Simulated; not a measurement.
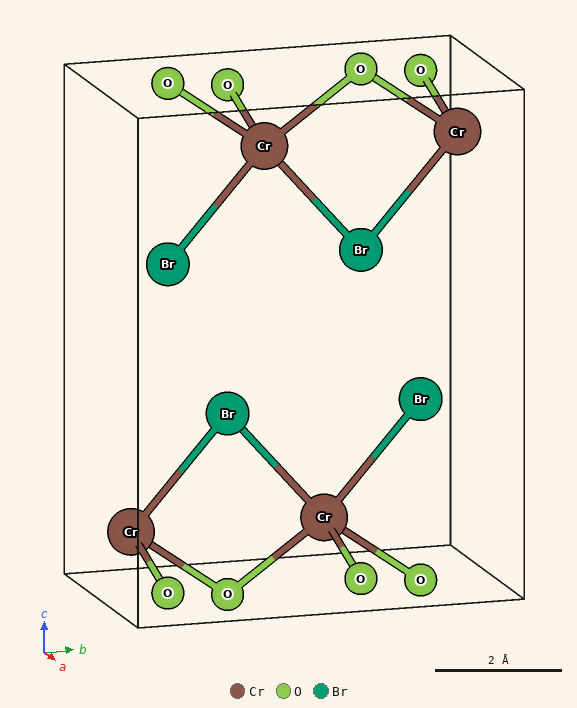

Ball-and-stick representation of a periodic structure, projected slightly off an axis. The lines enclose the simulation cell; boundary atoms appear with their images.

```cif
data_structure
_symmetry_space_group_name_H-M 'P 1'
_symmetry_Int_Tables_number 1
_cell_length_a 3.8647
_cell_length_b 6.4669
_cell_length_c 8.3638
_cell_angle_alpha 90.000
_cell_angle_beta 90.000
_cell_angle_gamma 90.000
_cell_volume 209.04
loop_
_atom_site_label
_atom_site_type_symbol
_atom_site_fract_x
_atom_site_fract_y
_atom_site_fract_z
_atom_site_occupancy
Cr1 Cr 0.25000 0.12500 0.10200 1
Cr2 Cr 0.25000 0.62500 0.10200 1
Cr3 Cr 0.75000 0.37500 0.89800 1
Cr4 Cr 0.75000 0.87500 0.89800 1
O1 O 0.25000 0.37500 0.96500 1
O2 O 0.25000 0.87500 0.96500 1
O3 O 0.75000 0.12500 0.03500 1
O4 O 0.75000 0.62500 0.03500 1
Br1 Br 0.25000 0.37500 0.32000 1
Br2 Br 0.25000 0.87500 0.32000 1
Br3 Br 0.75000 0.12500 0.68000 1
Br4 Br 0.75000 0.62500 0.68000 1
```

Run with DFT, PAW plane waves, PBE+U and these settings: plane waves up to 420 eV, a 5×3×3 k-point mesh, cold smearing of 0.068 eV, U_eff = 2.36 eV on Cr d, collinear spins.

### Describe the magnetic solution.

In the lowest state found: ferromagnetic (within this cell). Site moments: 4 Cr +2.5 μB. The net spin moment of the whole cell is 12.0 μB, including what lies between the atoms and on sites without an arrow.

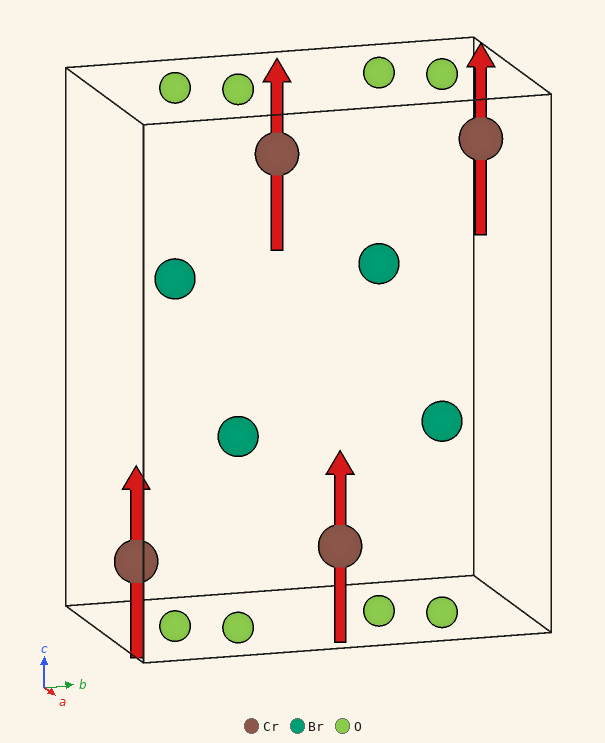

Arrows are the site magnetic moments above 0.25 μB (those induced on non-metal atoms are left out); longer means larger, and red and blue are up and down (without spin-orbit coupling the axis itself is arbitrary).

Where the cell comes from: a structure as deposited in the Crystallography Open Database, scaled to 100.1 % of the listed volume. No relaxation was applied. It was the input of a calculation with the program.

At this level of theory the cell isn't at rest (compressed, at 7 GPa and force components up to 1.4 eV/Å), so its distances can differ from those at equilibrium, the more so the softer the solid, and its magnetic state may change on relaxation.

The run behind this (12 atoms in its input) took 94 s of wall time on 2 threads (processor not recorded). The program was a development build.
